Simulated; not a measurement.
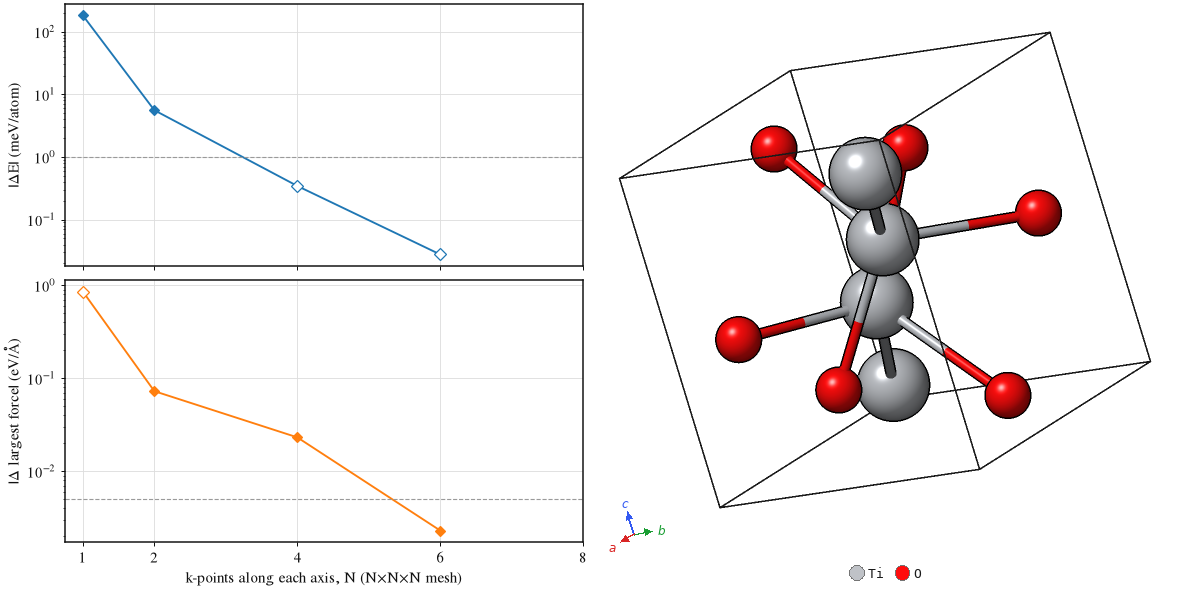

Beside the plot: the structure.

Convergence test: the k-point mesh is varied and all else is held.
- system: Ti2O3 (P1, 10 atoms in the cell)
- method: DFT PBEsol, scalar-relativistic, plane waves, PAW; cutoff 420 eV, Gaussian smearing of 0.1 eV
ΔE is the free energy less its value at the densest setting, 8×8×8.
Dashed lines or grey bands mark the tolerance: 1 meV/atom and 0.005 eV/Å.
On logarithmic panels, open markers lie below the reference value and filled ones above.
The atoms sit off their equilibrium sites.

From which setting is the free energy converged to 1 meV/atom?

The free energy is within 1 meV/atom of the densest setting's value from 4×4×4 on. It is off by 180 meV/atom at 1×1×1 and 5.6 meV/atom at 2×2×2. The system is metallic at this level.

And the largest force, to 0.005 eV/Å?

The largest force is within 0.005 eV/Å of the densest setting's value from 6×6×6 on. It is off by 0.86 eV/Å at 1×1×1, 0.073 eV/Å at 2×2×2 and 0.023 eV/Å at 4×4×4.

Run times: 5 timed runs behind this (PBEsol single point; inputs of 10 atoms) took 2.3 s to 2 min of wall time each (median 18 s), on 2 threads of Intel Xeon at 2.5 GHz (Skylake/Cascade Lake). The hosts were shared, and the program was a development build.
